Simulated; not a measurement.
The structure in question:

```
CELL_PARAMETERS angstrom
7.74495 0.00000 0.00000
0.00000 7.74495 0.00000
0.00000 0.00000 7.74495
ATOMIC_POSITIONS crystal
K 0.25000 0.75000 0.75000
K 0.25000 0.25000 0.75000
Se 0.00000 0.00000 0.00000
K 0.25000 0.25000 0.25000
K 0.25000 0.75000 0.25000
Se 0.00000 0.50000 0.50000
K 0.75000 0.75000 0.25000
K 0.75000 0.25000 0.25000
Se 0.50000 0.00000 0.50000
K 0.75000 0.25000 0.75000
K 0.75000 0.75000 0.75000
Se 0.50000 0.50000 0.00000
```

Say what kind of structure these coordinates give.

The formula is K2Se. Space group: Fm-3m (No. 225). Lattice: face-centred cubic. It belongs to the family called antifluorite. Content of the cell: 8 K, 4 Se (Z = 4). The polyhedra are KSe4 tetrahedra; they share corners and edges. Each K atom is coordinated by four Se in a tetrahedral arrangement at 3.35 Å. Se bonds to eight K in a cubic arrangement at 3.35 Å. The bonds build a three-dimensional framework.

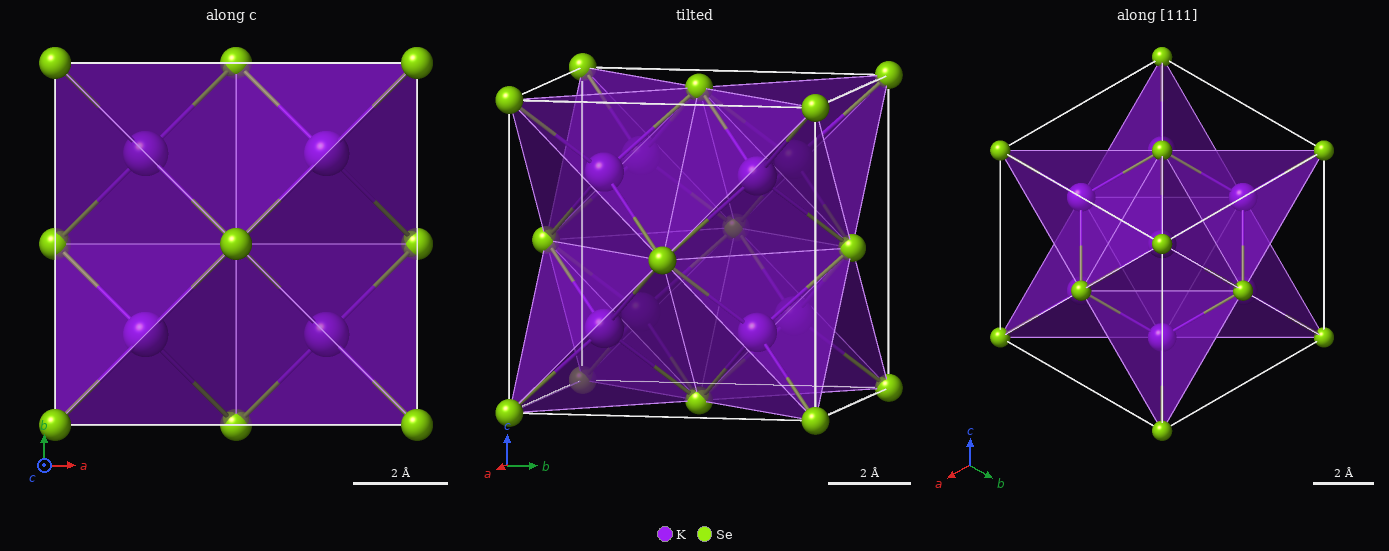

Structure drawing (polyhedral), viewed along the c axis, slightly off an axis and along [111]. Lines trace the edges of the conventional unit cell. Colours: potassium purple, selenium green.

The model was built from a structure as deposited in the Crystallography Open Database. Earlier steps of the study may have refined or changed the cell and positions. The program was used for an electronic-structure calculation on it.

Cost: the run behind this (3 atoms in its input, 2 SCF iterations) took 4.7 s on one thread of Arm Neoverse V2. The command was `dft run input.yaml --threads 1 --pin off --max-ram 2560MiB --backend cpu --events-out ev --progress --plain --runs-dir out`. The host was shared with other jobs. The program was a development build.
